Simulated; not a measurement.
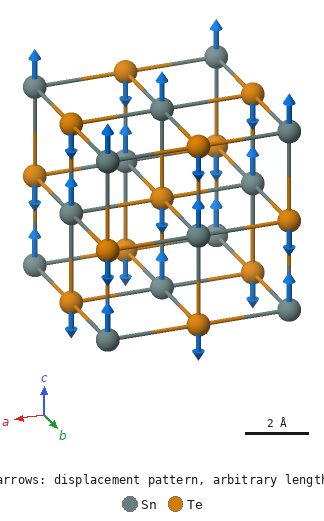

One vibrational mode of a crystal of SnTe at the zone centre. The blue arrows give the relative displacements of the atoms. Style: ball-and-stick. Shown: the conventional cell (4 times the calculation's cell), from a free direction. Lengths and directions refer to the drawn axes.

Computed with an electronic-structure code, DFT PBEsol, scalar-relativistic, plane waves, PAW.

The input:
```yaml
crystal:
  lattice:
    - [0.0, 3.1440242593, 3.1440242593]
    - [3.1440242593, 0.0, 3.1440242593]
    - [3.1440242593, 3.1440242593, 0.0]
  atoms:
    - { symbol: Sn, position: [0.0, 0.0, 0.0] }
    - { symbol: Te, position: [0.5, 0.5, 0.5] }
basis:
  ecutwfc: 420
kpoints:
  mp_grid: { grid: [10, 10, 10] }
hamiltonian:
  xc: pbesol
scf:
  occupations: { method: gaussian, width: 0.01 }
output:
  eigenvalues: true
phonons:
  method: dfpt
  eigenvectors: true
```

Command:
```bash
dft run input.yaml --threads 1 --pin off --max-ram 4096MiB --backend cpu --events-out ev --progress --plain --runs-dir out
```

Frequencies are those without the non-analytic (LO–TO) term.

Q: Describe the mode and give its frequency.

A: This is the T₁u mode (triply degenerate; one member of the set is drawn) at 2.4 meV, the only optical level, infrared-active by symmetry. The Sn sublattice moves against the Te sublattice, along c; it stretches short Sn–Te bonds (3.14 Å); the kinetic energy is shared as Sn 52 %, Te 48 %.

The PBEsol phonon run behind this took 35 s of wall time on one thread of Intel Xeon Platinum 8488C (Sapphire Rapids), with a peak memory of 0.71 GiB. The host was shared with other jobs. The program was a development build.
